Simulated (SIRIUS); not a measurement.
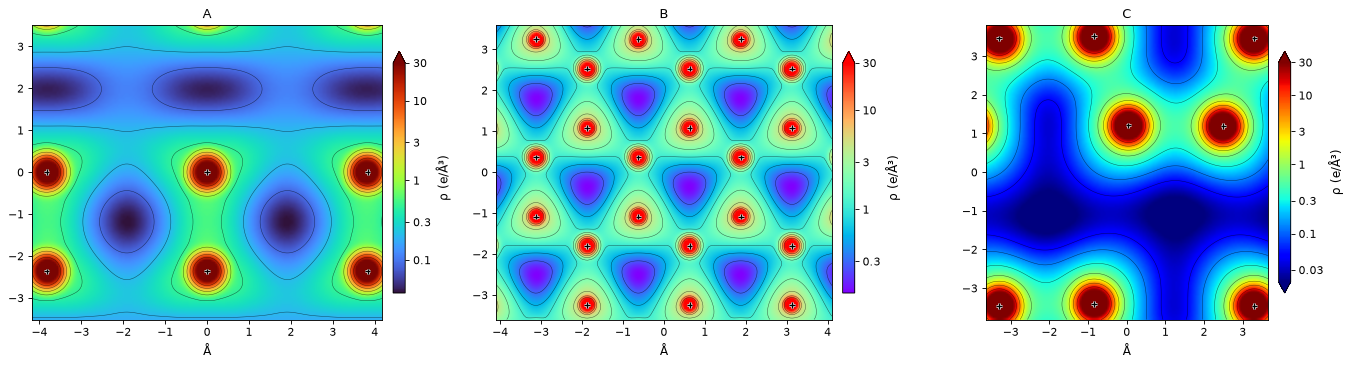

The electron density of 3 systems, each on a plane through atoms (crosses mark nuclei in the plane).

Level of theory: SIRIUS 7.12.0, Kohn-Sham DFT of a periodic cell, PBEsol, all-electron FP-LAPW.

System 1: Ge, the (110) plane of the conventional cell. Space group P1; a cell that goes back to a database of computed crystals (as listed there, or changed since), not necessarily the ambient phase; not relaxed (largest force 0.6 eV/Å).

```
CELL_PARAMETERS angstrom
3.99759 0.00000 0.00000
-1.99879 -3.46201 0.00000
0.00000 0.00000 -6.59938
ATOMIC_POSITIONS crystal
Ge 0.66315 0.33511 0.06041
Ge 0.33844 0.66081 0.56670
Ge 0.67311 0.32948 0.43275
Ge 0.34622 0.67310 0.93883
```

System 2: BN, the (001) plane of the conventional cell. Space group R3m; a cell that goes back to a database of computed crystals (as listed there, or changed since), not necessarily the ambient phase.

```
CELL_PARAMETERS angstrom
2.50224 0.00000 0.00000
-1.25112 2.16701 0.00000
0.00000 0.00000 10.11880
ATOMIC_POSITIONS crystal
N 0.66667 0.33333 0.00057
N 0.33333 0.66667 0.33390
N 0.00000 0.00000 0.66724
B 0.00000 0.00000 0.00033
B 0.66667 0.33333 0.33366
B 0.33333 0.66667 0.66700
```

System 3: Si, the (010) plane of the conventional cell. Space group P6₃/mmc; a cell that goes back to a database of computed crystals (as listed there, or changed since), not necessarily the ambient phase.

```xyz
4
Lattice="3.8313 0.0000 0.0000 -1.9157 3.3180 0.0000 0.0000 0.0000 6.3326" Properties=species:S:1:pos:R:3 pbc="T T T"
Si    1.9157    1.1060    5.9336
Si    0.0000    2.2120    2.7673
Si    1.9157    1.1060    3.5653
Si    0.0000    2.2120    0.3990
```

> Match each panel to its system.

Panel A is system 3, Si: the plane holds Si. Si–Si (2.37 Å): the density is about 0.55 e/Å³ at the midpoint. Panel B is system 2, BN: the plane holds N and B. B–N (1.44 Å): ρ is about 1.8 e/Å³ halfway. Panel C is system 1, Ge: the plane holds Ge. Ge–Ge (2.41 Å): ρ at the midpoint is about 0.54 e/Å³.

Wall-clock times: PBEsol band structure (4 atoms), 2.6 min; PBEsol single point (2 runs, 2 to 4 atoms), 4 to 31 min each. They ran on one thread of Arm Neoverse V1 or Intel Xeon at 2.5 GHz (Skylake/Cascade Lake). This isn't a like-for-like benchmark. The hosts were shared, so the times are rough.
